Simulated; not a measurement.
## Single-point calculation, with input and output: Co$_{4}$NiSi$_{8}$ (part 1 of 3)

- system: Co$_{4}$NiSi$_{8}$ (slab, 13 atoms in the cell)
- method: DFT PBEsol, scalar-relativistic, plane waves, PAW, spin-polarised

The structure derives from an entry of the Crystallography Open Database. It belongs to a series of runs on one base structure; here: Ni lifted by +2.00 A from its best place. Figures and captions count atoms from 1; the log counts them from 0 in places.

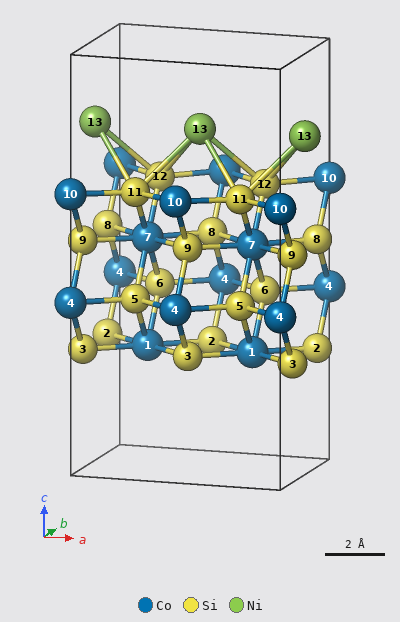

Fig. 1: The structure as given in the input (ball-and-stick view of the 2 × 1 repeat of the cell, with the vacuum cut short, seen slightly off an axis; atoms are numbered from 1 in the order of the input). An atom can appear more than once, as a periodic image.

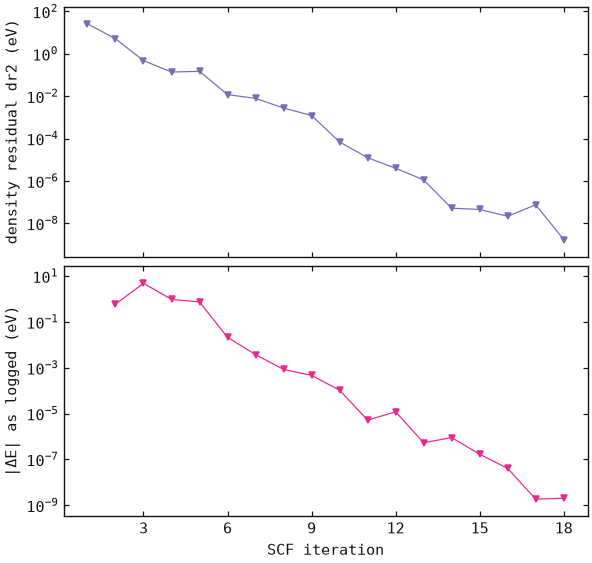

Fig. 2: Convergence of the self-consistent field: density residual dr2 and size of the energy change against the SCF iteration. The residual comes down, with one marked jump up, by a factor of about 3, at step 17.

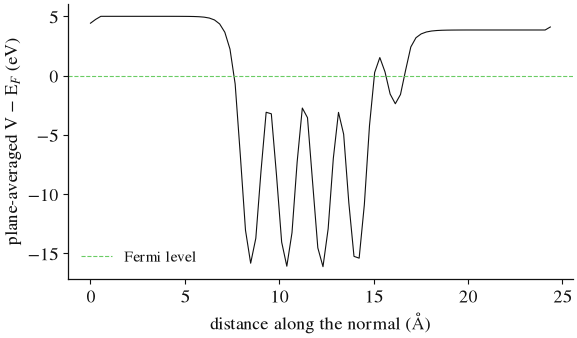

Fig. 3: Plane average of the electrostatic potential energy of an electron across the cell, from the Fermi level. The vacuum level lies 3.86 eV above the Fermi level on the upper side and 5.01 eV on the lower.

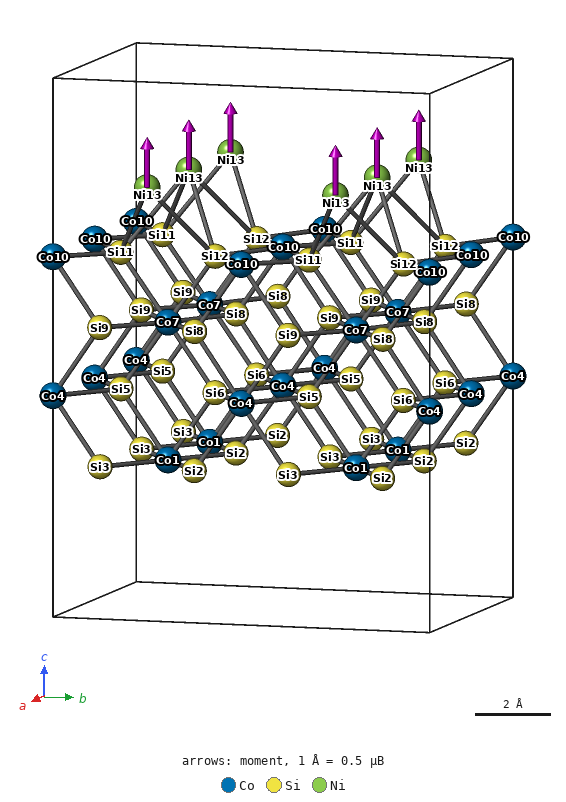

Fig. 4: Magnetic moments of the sites as pink arrows (ball-and-stick view of the 2 × 2 repeat of the cell, with the vacuum cut short, seen slightly off an axis; atoms are numbered from 1 in the order of the input); small moments hardly show. The run is collinear, so the axis drawn is arbitrary. Site moments: Ni13 (0.69 μB). They are counted near the atoms and needn't add up to the moment of the cell.

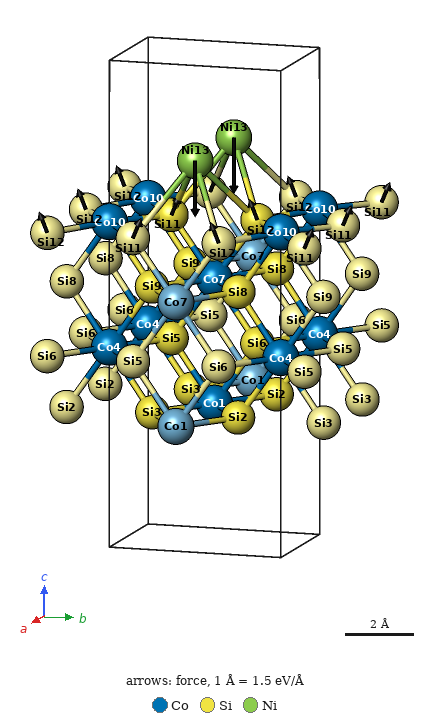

Fig. 5: Forces on the atoms as black arrows (ball-and-stick view of the cell of the calculation, with the vacuum cut short, seen slightly off an axis; neighbours outside the cell are drawn fainter; atoms are numbered from 1 in the order of the input); the smallest are left out. The largest act on Ni13 (2.56 eV/Å); Si11, Si12 (1.02 eV/Å). The geometry is not a stationary point of this energy.

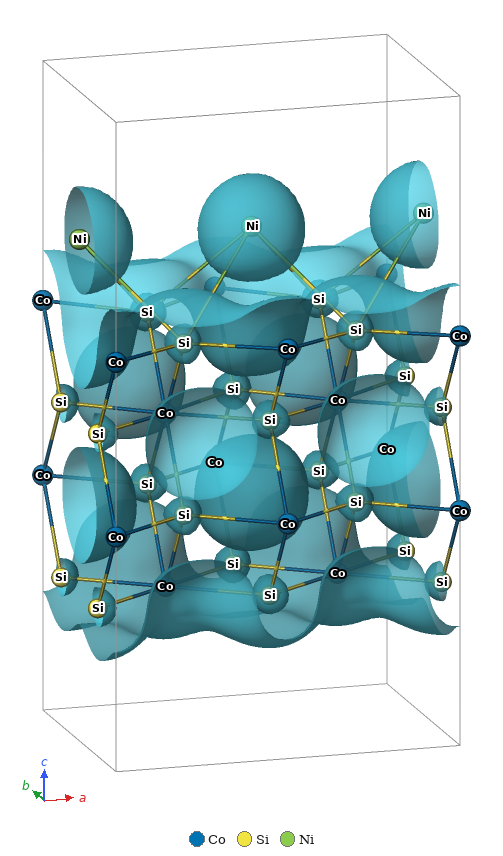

Fig. 6: Isosurface of the valence charge density (pseudo) at 0.2 e/Å³ (cyan), seen slightly off an axis. Sticks mark near contacts. At this value the density is joined into sheets; it holds about 95 % of the electrons treated as valence (semicore included). It is pinched off along the Si–Ni (3.09 Å) contacts. On the grid the lowest density along these lines, outside the cores, is 0.5 e/Å³ (Co–Si, 2.28 Å) and 0.15 e/Å³ (Si–Ni, 3.09 Å). The fields are those of the smooth PAW valence density.

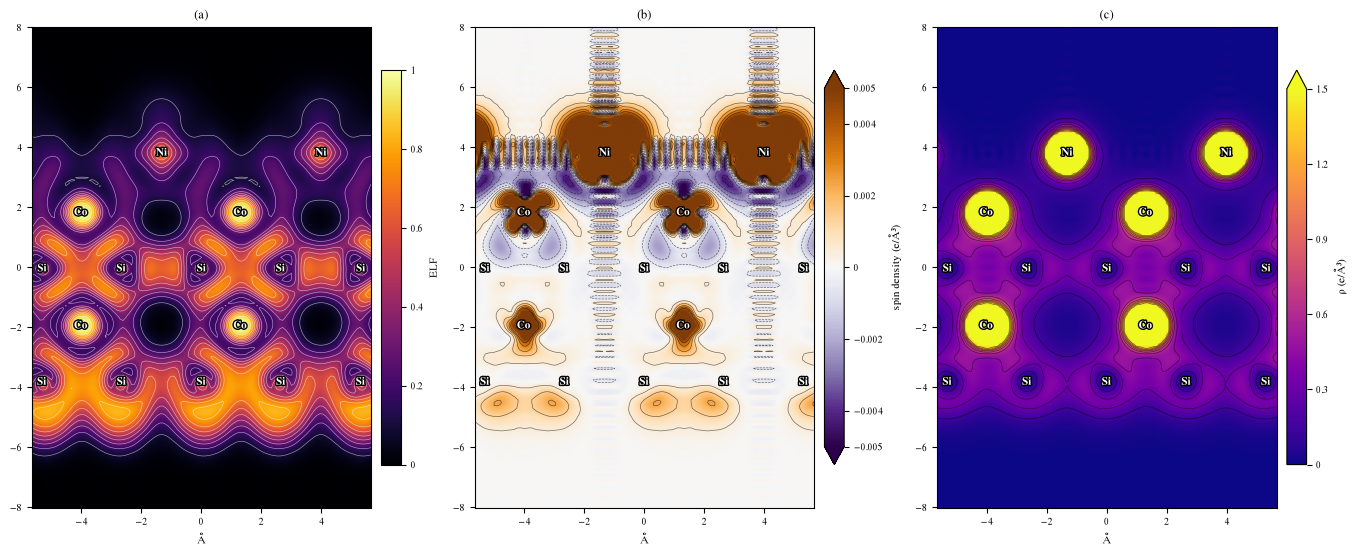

Fig. 7: (a) electron localisation function; (b) spin density; (c) valence charge density (pseudo) on the (100) plane of the calculation cell, a cut from vacuum to vacuum. Atoms in the plane: Si, Co and Ni. Co–Si (2.30 Å): the density is about 0.5 e/Å³ at the midpoint; the ELF is about 0.50 at the midpoint. The density dies away to nearly zero in the vacuum. The strong features right at Co and Ni lie inside the PAW spheres (semicore, d or f shells) and say nothing about bonding. The largest spin moments sit on Ni: +0.7 μB in one cell of 13 atoms. The cell of the calculation (13 atoms) carries 0.7 μB net.

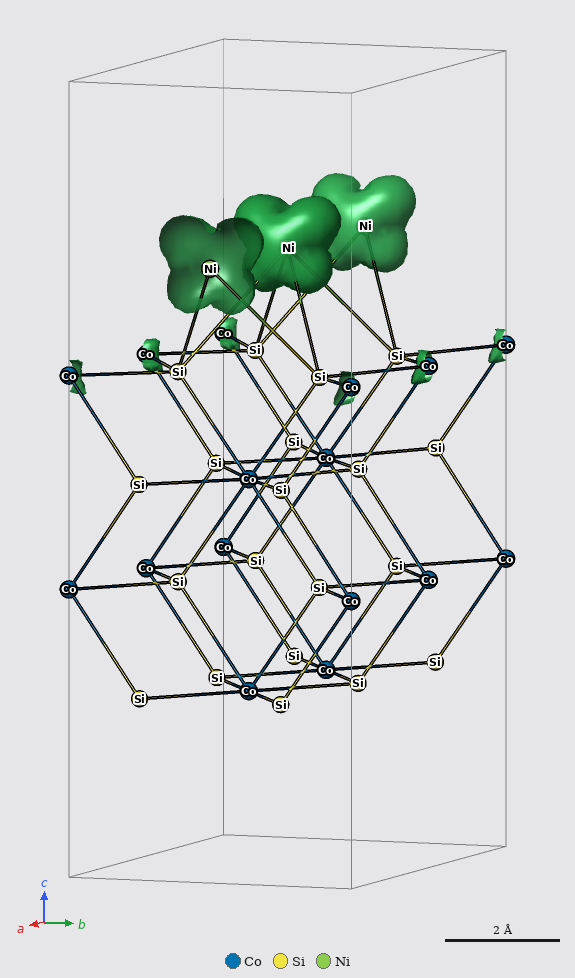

Fig. 8: Isosurfaces of the spin density at +0.03 (green) and −0.03 e/Å³ (red), seen slightly off an axis. Sticks mark near contacts. The largest spin moments sit on Ni: +0.7 μB in one cell of 13 atoms. The cell of the calculation (13 atoms) carries 0.7 μB net. Only one sign reaches the isovalue.

These pictures come from the run below.

## Input file
```yaml
crystal:
  lattice:
    - [3.7565103964, 0.0, 0.0]
    - [0.0, 5.3125079497, 0.0]
    - [0.0, 0.0, 24.6347655945]
  atoms:
    - { symbol: Co, position: [0.5, 0.5, 0.3450408313] }
    - { symbol: Si, position: [0.0, 0.75, 0.3450408313] }
    - { symbol: Si, position: [0.0, 0.25, 0.3450408313] }
    - { symbol: Co, position: [0.0, 0.0, 0.4212849178] }
    - { symbol: Si, position: [0.5, 0.25, 0.4212849178] }
    - { symbol: Si, position: [0.5, 0.75, 0.4212849178] }
    - { symbol: Co, position: [0.5, 0.5, 0.4968790201] }
    - { symbol: Si, position: [0.0, 0.7520075772, 0.4984957587] }
    - { symbol: Si, position: [0.0, 0.2479924228, 0.4984957587] }
    - { symbol: Co, position: [0.0, 0.0, 0.5745077798] }
    - { symbol: Si, position: [0.5, 0.2493189577, 0.5717684648] }
    - { symbol: Si, position: [0.5, 0.7506810423, 0.5717684648] }
    - { symbol: Ni, position: [0.0, 0.5, 0.6551600445], spin: 2.0 }
basis:
  ecutwfc: 420
kpoints:
  mp_grid: { grid: [8, 6, 1] }
hamiltonian:
  xc: pbesol
scf:
  occupations: { method: gaussian, width: 0.1 }
output:
  forces: true
  stress: true
  eigenvalues: true
  populations: true
  write_density: true
  write_potential: true
  elf: true
  volumetric_format: npy
magnetization:
  spin_polarized: true
efield:
  axis: 3
  dipole_correction: true
  ramp_width: 0.04
```

Run as:
```bash
dft run input.yaml --threads 4 --pin off --max-ram 10240MiB --backend cpu --events-out ev --progress --plain --runs-dir out
```

## Log
```
Engine: dft, aarch64-unknown-linux-gnu
Pseudopotentials: kind: paw
Pseudopotential: Co, paw, valence charge 17, recommended cutoff 420 eV (normal), Co.paw
Pseudopotential: Si, paw, valence charge 4, recommended cutoff 420 eV (normal), Si.paw
Pseudopotential: Ni, paw, valence charge 18, recommended cutoff 420 eV (normal), Ni.paw
Functional definition: PBEsol
  exchange = pbesol_x
  correlation = pbesol_c
Crystal: 13 atoms, lattice volume = 491.623 Å³
Basis set: ecut = 420 eV, 9615 PW (Γ), exchange–correlation on 54×72×360 points (8 copies of the dense FFT grid, shifted against one another)
Bands: 73, of which v1, the nominal top of the filled ones, is band 59 counted from 1 (58 counted from 0)
Symmetry: 4 space group operations
k-points: 20 of 48
Non-local potential: Co, projectors of the file, l = 0: 3, l = 1: 2, l = 2: 3, l = 3: 1
Non-local potential: Si, projectors of the file, l = 0: 2, l = 1: 2, l = 2: 2
Non-local potential: Ni, projectors of the file, l = 0: 3, l = 1: 2, l = 2: 3, l = 3: 1
PAW form: soft (Blöchl's): semilocal exchange-correlation on the pseudo side does not see the compensation charge
PAW frozen core: Co, regenerated for the run's functional, and the local potential with it (the file was generated under x = pbe(κ = 0.804, μ = 0.2195149727645171), c = pbe(β = 0.06672455060314922))
PAW frozen core: Si, regenerated for the run's functional, and the local potential with it (the file was generated under x = pbe(κ = 0.804, μ = 0.2195149727645171), c = pbe(β = 0.06672455060314922))
PAW frozen core: Ni, regenerated for the run's functional, and the local potential with it (the file was generated under x = pbe(κ = 0.804, μ = 0.2195149727645171), c = pbe(β = 0.06672455060314922))
PAW one-centre angular grid: Co, 590 points (default); XC on 64 Gauss nodes
PAW one-centre angular grid: Si, 110 points (default); XC on 64 Gauss nodes
PAW one-centre angular grid: Ni, 590 points (default); XC on 64 Gauss nodes
Initial density: superposition of atomic densities (neutral atoms: chi_scale 0, normalization atom)
Starting moments: Σ|m| = 2 μB on 1 of 13 sites
Initial wavefunctions: pseudopotential atomic-orbital guess
Functional: x = pbesol(κ = 0.804, μ = 0.12345679012345678), c = pbesol(β = 0.046)
```

Timing: the PBEsol single point behind this (13 atoms in its input) took 85 s (wall time) on 4 threads of Arm Neoverse V2, with a peak memory of 1.8 GiB. The host was shared with other jobs. The program was a development build.
